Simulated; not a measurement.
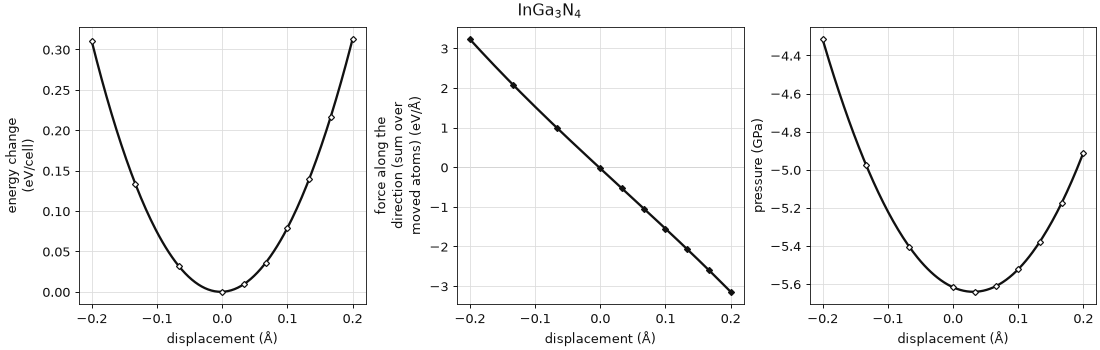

Plotted: energy change, force along the direction (sum over moved atoms) and pressure against displacement for InGa₃N₄, space group P3m1 (No. 156).

The given structure:
```
CELL_PARAMETERS angstrom
3.30561 0.00000 0.00000
-1.65280 2.86274 0.00000
0.00000 0.00000 10.82516
ATOMIC_POSITIONS crystal
In 0.00000 0.00000 0.99853
Ga 0.66667 0.33333 0.25949
Ga 0.66667 0.33333 0.73801
Ga 0.00000 0.00000 0.49822
N 0.66667 0.33333 0.07996
N 0.66667 0.33333 0.55597
N 0.00000 0.00000 0.31644
N 0.00000 0.00000 0.79518
```

Calculation: one atom of a crystal moved along a line, all else fixed, by plane-wave density functional theory with PAW datasets, free energies less that of the undisturbed cell, pressure positive in compression; scalar-relativistic. Level: PBEsol, no spin polarisation.

wave cutoff 420 eV; k mesh 12×12×4; occupations Gaussian; smearing width 0.05 eV; k shift (0, 0, 0) (mesh steps); start as given; moved atom 7; direction (0, −0.5977, −0.8017) (Cartesian unit vector).

> Does the undistorted structure sit at the bottom of the curve?

Yes: the energy rises on both sides of the starting structure, which is therefore a minimum along this path.

> Read off the course of the force along the direction (sum over moved atoms).

It falls from 3.23 eV/Å at displacement −0.2000 Å to −3.14 eV/Å at 0.2000 Å, and changes sign near −0.002 Å.

> What does the pressure do across the range?

It goes from −4.315 GPa at displacement −0.2000 Å to −4.911 GPa at 0.2000 Å, not monotonically, with a low of −5.641 GPa at 0.0333 Å.

> What does the calculation give for the harmonic force constant k (E = k x²/2 near the start)?

15.2 eV/Å².

Note: reference crystal is not relaxed.

Timing: 10 of the runs behind this (PBEsol single point; inputs of 8 atoms) took 21 to 41 s of wall time each (median 39 s), on 2 threads of Arm Neoverse V1. Launch command: `dft run input.yaml --threads 2 --pin off --max-ram 5120MiB --backend cpu --events-out ev --progress --plain --runs-dir out`. The hosts were shared, so the times are rough. The program was a development build.
